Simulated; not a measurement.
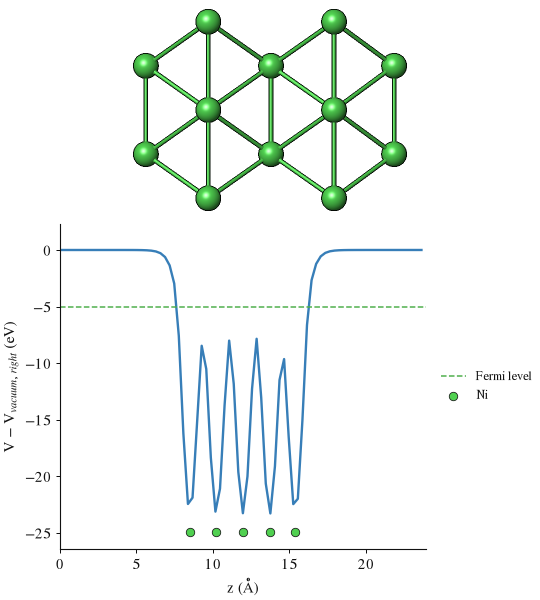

Plane-averaged electrostatic potential energy of an electron across the slab; circles at the bottom mark the heights of the atoms (positions after relaxation). The structure is drawn too. System: a (100) slab cut from Ni (Fm-3m), 5 atoms in the cell. Level of theory: DFT PBEsol, scalar-relativistic, plane waves, PAW, spin-polarised, 12×12×1 k mesh, 420 eV cutoff, Gaussian smearing of 0.1 eV.

The work function is 5.07 eV, the same on both faces. The two vacuum levels agree, so the slab has no net dipole along its normal. The outermost atoms are 6.9 Å apart, which leaves 17.0 Å of vacuum in a cell 23.9 Å high.

Timing: a run of the PBEsol relaxation behind this (5 atoms in its input) took 61 s on 2 threads of Intel Xeon 6975P-C (Granite Rapids), with a peak memory of 0.67 GiB. The host was shared with other jobs. The program was a development build.
